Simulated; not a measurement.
# Single-point calculation of Ga8As8H3CF (part 1 of 2)

Ga8As8H3CF (slab, 21 atoms in the cell), computed with DFT PBE+D3(BJ), scalar-relativistic, plane waves, PAW, no spin polarisation.

The structure derives from an entry of the Crystallography Open Database. It belongs to a series of runs on one base structure; here: the whole at its places in the relaxed adsorbed structure. Figures and captions count atoms from 1; the log counts them from 0 in places.

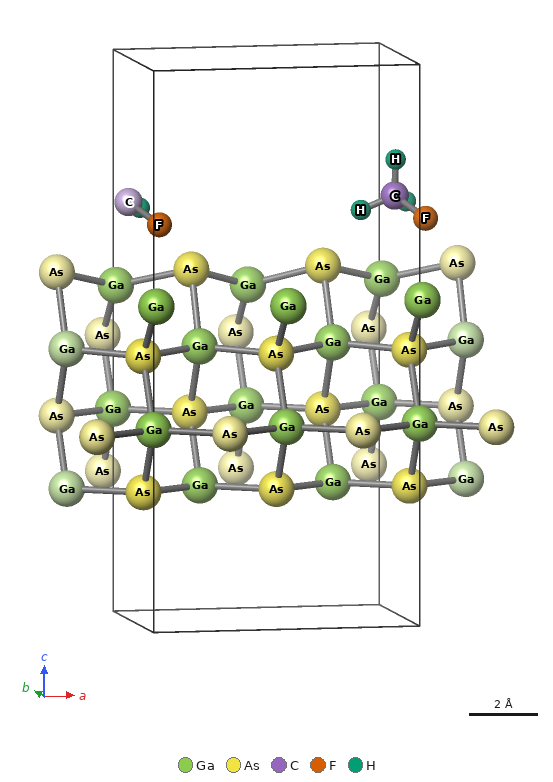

The input geometry (ball-and-stick view of the cell of the calculation, with the vacuum cut short, seen slightly off an axis; neighbours outside the cell are drawn fainter). An atom can appear more than once, as a periodic image.

### Results in brief

| quantity | value |
| --- | --- |
| outcome | converged |
| electrons treated | 238 |
| free energy | −70224.9240 eV |
| vacuum level above the Fermi level, top face | 3.63 eV |
| vacuum level above the Fermi level, bottom face | 4.47 eV |
| Fermi energy | 0.001 eV |
| gap on the k-point mesh | 0.65 eV |
| work function (upper face) | 3.63 eV |
| largest force (length of the vector) | 1.552 eV/Å |
| hardware | 4 threads of Intel Xeon (Granite Rapids), 32 GiB of memory available, shared host |
| wall time | 17 s (CPU time 52 s) |
| peak memory | 2.7 GiB |

### The input
```yaml
crystal:
  lattice:
    - [8.0267120191, 0.0, 0.0]
    - [0.0, 5.6757424993, 0.0]
    - [0.0, 0.0, 25.7713340143]
  atoms:
    - { symbol: Ga, position: [0.25, 0.5, 0.310422425] }
    - { symbol: Ga, position: [0.75, 0.5, 0.310422425] }
    - { symbol: As, position: [0.5, 0.25, 0.310422425] }
    - { symbol: As, position: [0.0, 0.25, 0.310422425] }
    - { symbol: Ga, position: [0.5, 0.0, 0.3882871565] }
    - { symbol: Ga, position: [0.0, 0.0, 0.3882871565] }
    - { symbol: As, position: [0.75, 0.75, 0.3882871565] }
    - { symbol: As, position: [0.25, 0.75, 0.3882871565] }
    - { symbol: Ga, position: [0.7504729848, 0.5063875177, 0.4711922212] }
    - { symbol: Ga, position: [0.249342101, 0.5036337918, 0.4704224983] }
    - { symbol: As, position: [-0.0003769459, 0.2547729562, 0.4669439858] }
    - { symbol: As, position: [0.5001146641, 0.2575737515, 0.4661797027] }
    - { symbol: Ga, position: [0.0020332063, -0.0557028212, 0.5318664943] }
    - { symbol: Ga, position: [0.4978775135, -0.0582647923, 0.5288354468] }
    - { symbol: As, position: [0.2514568556, 0.7194759645, 0.5535544154] }
    - { symbol: As, position: [0.7478114937, 0.7291605288, 0.5539959674] }
    - { symbol: C, position: [0.9543201452, 0.3165428925, 0.6434199787] }
    - { symbol: F, position: [1.0409039607, 0.1230548906, 0.621340676] }
    - { symbol: H, position: [0.9539936093, 0.2916236134, 0.685605636] }
    - { symbol: H, position: [1.0208469302, 0.4777267376, 0.6323811009] }
    - { symbol: H, position: [0.8274520183, 0.3180270103, 0.6277199369] }
basis:
  ecutwfc: 420
kpoints:
  mp_grid: { grid: [2, 3, 1] }
hamiltonian:
  xc: pbe
  dispersion: d3bj
scf:
  occupations: { method: gaussian, width: 0.05 }
output:
  forces: true
  eigenvalues: true
  write_density: true
  volumetric_format: npy
efield:
  axis: 3
  dipole_correction: true
  ramp_width: 0.04
```

Launched with:
```bash
dft run input.yaml --threads 4 --pin off --max-ram 10240MiB --backend cpu --events-out ev --progress --plain --runs-dir out
```

### What the program printed
```
Engine: dft, x86_64-unknown-linux-gnu
Pseudopotentials: kind: paw
Pseudopotential: Ga, paw, valence charge 13, recommended cutoff 420 eV (normal), Ga.paw
Pseudopotential: As, paw, valence charge 15, recommended cutoff 420 eV (normal), As.paw
Pseudopotential: C, paw, valence charge 4, recommended cutoff 420 eV (normal), C.paw
Pseudopotential: F, paw, valence charge 7, recommended cutoff 420 eV (normal), F.paw
Pseudopotential: H, paw, valence charge 1, recommended cutoff 420 eV (normal), H.paw
Functional definition: PBE
  parameter kappa = 0.804
  parameter beta = 0.06672455060314922
  exchange = pbe_x(kappa = kappa, mu = beta*pi^2/3)
  correlation = pbe_c(beta = beta)
Crystal: 21 atoms, lattice volume = 1174.079 Å³
Basis set: ecut = 420 eV, 23023 PW (Γ), exchange–correlation on 108×80×360 points (8 copies of the dense FFT grid, shifted against one another)
Bands: 143, of which v1, the nominal top of the filled ones, is band 119 counted from 1 (118 counted from 0)
Symmetry: 1 space group operations
Space group: P1 (ITA 1), of the structure as read, at distance tolerance 1.1e-4 Å
k-points: 4 of 6 (time reversal used)
Non-local potential: Ga, projectors of the file, l = 0: 2, l = 1: 2, l = 2: 3, l = 3: 1
Non-local potential: As, projectors of the file, l = 0: 2, l = 1: 2, l = 2: 3, l = 3: 1
Non-local potential: C, projectors of the file, l = 0: 2, l = 1: 2, l = 2: 1
Non-local potential: F, projectors of the file, l = 0: 2, l = 1: 2, l = 2: 1
Non-local potential: H, projectors of the file, l = 0: 2, l = 1: 1
PAW form: soft (Blöchl's): semilocal exchange-correlation on the pseudo side does not see the compensation charge
PAW one-centre angular grid: Ga, 590 points (default); XC on 64 Gauss nodes
PAW one-centre angular grid: As, 590 points (default); XC on 64 Gauss nodes
PAW one-centre angular grid: C, 110 points (default); XC on 64 Gauss nodes
PAW one-centre angular grid: F, 110 points (default); XC on 64 Gauss nodes
PAW one-centre angular grid: H, 110 points (default); XC on 64 Gauss nodes
Initial density: superposition of atomic densities (neutral atoms: chi_scale 0, normalization atom), corrected by the library's trained network
Initial wavefunctions: pseudopotential atomic-orbital guess
Functional: x = pbe(κ = 0.804, μ = 0.2195149727645171), c = pbe(β = 0.06672455060314922)
SCF iter   1: F=—  HF=-70224.956927 eV  |F-HF|=—  |Δ(HF+E_count)|=         —  Δρ=1.98e-3  dr2=1.81e-1  ethr=1.77e-3  p=0.122 e·Å  D=1.88e-2 V/Å  ΔV_dip=-0.49 eV  dr2_dipole=7.74e-3  V_vac-E_F(+/−)=4.09/4.57 eV  ⟨swp⟩=6.0  Hψ=2286  notcnv=0  defer=31
efield: sawtooth ramp at fractional position 0.9780 (placed from the atoms, in the widest stretch of the axis that holds none; the zero of the levels goes with the place), width 0.0400; the density the first Hamiltonian is built on has a dipole p = 0.122 e·Å; the dipole correction subtracts the counter field D = 1.88e-2 V/Å, which shifts the + side's vacuum level by -0.49 eV against the − side's; the planar-averaged density in the ramp window peaks in size at 7.0e-6 e/Å³
preconditioner: auto → Resta (q_TF=auto, 2.091 Å⁻¹)  ε∞=2.0  [insulator: Δε(μ)=0.698 eV  Ē_g=13.704 eV  σ=0.050 eV  W_gap=1.00  n_scr=178 (ndim 8)  ℏωp=13.5 eV  f_vac=0.613  D(μ)=0.00/eV (n_scr^D=0)  ε∞_Penn≈2.0  vacuum switching on, ρ_ref=1.4e-2 e/Å³]
SCF iter   2: F=—  HF=-70224.950523 eV  |F-HF|=—  |Δ(HF+E_count)|=   6.40e-3  Δρ=1.35e-3  dr2=2.58e-1  ethr=7.60e-5  p=0.067 e·Å  D=1.03e-2 V/Å  ΔV_dip=-0.27 eV  dr2_dipole=1.22e-1  V_vac-E_F(+/−)=4.12/4.39 eV  ⟨swp⟩=3.0  Hψ=819  notcnv=0  defer=71
SCF iter   3: F=—  HF=-70224.942250 eV  |F-HF|=—  |Δ(HF+E_count)|=   8.27e-3  Δρ=1.05e-3  dr2=2.02e-1  ethr=7.60e-5  p=0.247 e·Å  D=3.81e-2 V/Å  ΔV_dip=-0.98 eV  dr2_dipole=6.87e-2  V_vac-E_F(+/−)=3.62/4.60 eV  ⟨swp⟩=3.2  Hψ=615  notcnv=0  defer=71
SCF iter   4: F=—  HF=-70224.926095 eV  |F-HF|=—  |Δ(HF+E_count)|=   1.62e-2  Δρ=5.20e-4  dr2=3.28e-2  ethr=7.60e-5  p=0.218 e·Å  D=3.36e-2 V/Å  ΔV_dip=-0.87 eV  dr2_dipole=9.83e-3  V_vac-E_F(+/−)=3.65/4.51 eV  ⟨swp⟩=1.0  Hψ=660  notcnv=0  defer=71
SCF iter   5: F=—  HF=-70224.923895 eV  |F-HF|=—  |Δ(HF+E_count)|=   2.20e-3  Δρ=1.90e-4  dr2=2.22e-3  ethr=1.38e-5  p=0.212 e·Å  D=3.26e-2 V/Å  ΔV_dip=-0.84 eV  dr2_dipole=5.03e-4  V_vac-E_F(+/−)=3.65/4.49 eV  ⟨swp⟩=2.0  Hψ=553  notcnv=0  defer=71
SCF iter   6: F=—  HF=-70224.923963 eV  |F-HF|=—  |Δ(HF+E_count)|=   6.77e-5  Δρ=7.03e-5  dr2=8.92e-5  ethr=9.32e-7  p=0.212 e·Å  D=3.27e-2 V/Å  ΔV_dip=-0.84 eV  dr2_dipole=5.73e-6  V_vac-E_F(+/−)=3.63/4.47 eV  ⟨swp⟩=2.0  Hψ=613  notcnv=0  defer=71
SCF iter   7: F=—  HF=-70224.924032 eV  |F-HF|=—  |Δ(HF+E_count)|=   6.94e-5  Δρ=2.14e-5  dr2=5.24e-6  ethr=3.75e-8  p=0.212 e·Å  D=3.27e-2 V/Å  ΔV_dip=-0.84 eV  dr2_dipole=2.09e-7  V_vac-E_F(+/−)=3.63/4.47 eV  ⟨swp⟩=2.0  Hψ=686  notcnv=0  defer=71
SCF iter   8: F=—  HF=-70224.924037 eV  |F-HF|=—  |Δ(HF+E_count)|=   5.23e-6  Δρ=7.75e-6  dr2=6.49e-7  ethr=2.20e-9  p=0.212 e·Å  D=3.26e-2 V/Å  ΔV_dip=-0.84 eV  dr2_dipole=2.00e-9  V_vac-E_F(+/−)=3.63/4.47 eV  ⟨swp⟩=2.0  Hψ=813  notcnv=0  defer=71
SCF iter   9: F=—  HF=-70224.924039 eV  |F-HF|=—  |Δ(HF+E_count)|=   1.13e-6  Δρ=3.10e-6  dr2=1.32e-7  ethr=2.73e-10  p=0.212 e·Å  D=3.26e-2 V/Å  ΔV_dip=-0.84 eV  dr2_dipole=6.45e-10  V_vac-E_F(+/−)=3.63/4.47 eV  ⟨swp⟩=2.0  Hψ=831  notcnv=0  defer=73
SCF iter  10: F=-70224.924039 eV  HF=-70224.924039 eV  |F-HF|=1.37e-8  |Δ(HF+E_count)|=   1.81e-7  Δρ=9.95e-7  dr2=1.87e-8  ethr=4.20e-11  p=0.211 e·Å  D=3.26e-2 V/Å  ΔV_dip=-0.84 eV  dr2_dipole=6.85e-11  V_vac-E_F(+/−)=3.63/4.47 eV  ⟨swp⟩=13.8  Hψ=2596  notcnv=0
SCF 1 converged in 10 iterations: F = -70224.924039 eV  dr2 = 1.87e-8
  greatest PAW one-centre occupation: 0.999 electrons in one spin orbital (limit 2), on the As atom at site 14 (counted from 0), in its partial waves of l = 2
```

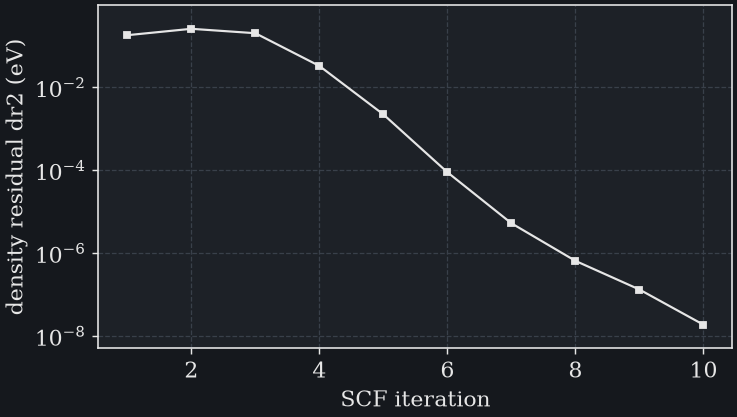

Convergence of the self-consistent field: density residual dr2 against the SCF iteration. The residual falls almost steadily, with no more than small rises.

```
SCF converged after 10 iterations
Free energy (F): -70224.924039 eV
Harris-Foulkes:  -70224.924039 eV  (|F-HF|=1.37e-8)
Internal energy: -70224.924039 eV  (E = F + TS)
E sigma→0 (E₀):  -70224.924039 eV
Fermi energy:    0.001396 eV
Dipole field:    D = 0.032597 V/Å  (p = 0.211499 e·Å, saw-weighted, corrected)
Work function:   Φ+ = 3.6270 eV   Φ− = 4.4670 eV
Levels:          The Fermi level and band energies are counted from a zero that moves with the ramp; work functions are not
--- Per-component energies (eV) ---
  E_band       = -4495.293609
  E_kinetic    = 2079.416816
  E_local      = -245462.730442  (includes V_loc(G=0)·N_el)
  E_nonlocal   = -1866.285392
  E_hartree    = 121762.884993
  E_xc         = -1335.173621
  E_vxc        = -1285.255907  (∫ρ·V_xc dr)
  E_paw        = -30887.371317  (= ΣΔE_a)
  E_vpaw       = -1497.884935  (= ΣTr[D̂ρ^β])
  E_aug_tail   = -0.003102  (compensation charges beyond the density's cutoff)
  E_efield     = 0.003447  (sawtooth field / dipole correction)
  E_vefield    = 11.675833  (∫n·V_field dr)
  E_ewald      = 85488.200096
  E_disp       = -3.865517  (pairwise vdW)
  E_smearing   = -0.000000  (= −TS)
  E_closure    = -0.000000  (closes the sum)
  Σ components = -70224.924039   (vs F -70224.924039, Δ=0.00e0)
--- Forces (eV/Å), atoms counted from 1 ---
  atom   1  Ga    -0.00502560    -0.93088498     1.23845002
  atom   2  Ga     0.00462816    -0.93061918     1.24208901
  atom   3  As    -0.00265478     0.15711756    -1.38096374
  atom   4  As     0.00306699     0.14724150    -1.37399687
  atom   5  Ga     0.01562301     0.34193988     0.25598222
  atom   6  Ga    -0.01592907     0.36873521     0.30153646
  atom   7  As     0.00691863     0.41089341    -0.12815790
  atom   8  As    -0.00802571     0.43452421    -0.15523536
  atom   9  Ga    -0.00013192     0.00108453    -0.00003899
  atom  10  Ga    -0.00012928     0.00041867    -0.00090568
  atom  11  As     0.00046684    -0.00021070     0.00130541
  atom  12  As    -0.00052376    -0.00000752     0.00117654
  atom  13  Ga    -0.00111501    -0.00034920    -0.00088625
  atom  14  Ga     0.00113358    -0.00068708    -0.00062796
  atom  15  As     0.00078691     0.00133027     0.00001765
  atom  16  As    -0.00097377    -0.00073737    -0.00091589
  atom  17  C      0.01862576    -0.02394435    -0.01744166
  atom  18  F     -0.01694499     0.02811918     0.01537943
  atom  19  H      0.00080256     0.00173533    -0.00289771
  atom  20  H     -0.00682186    -0.00814667     0.00363575
  atom  21  H      0.00624361     0.00237890     0.00249848
  max |Σ_I F_I| component: 6.84e-5 eV/Å
--- Band table (eV) ---
```
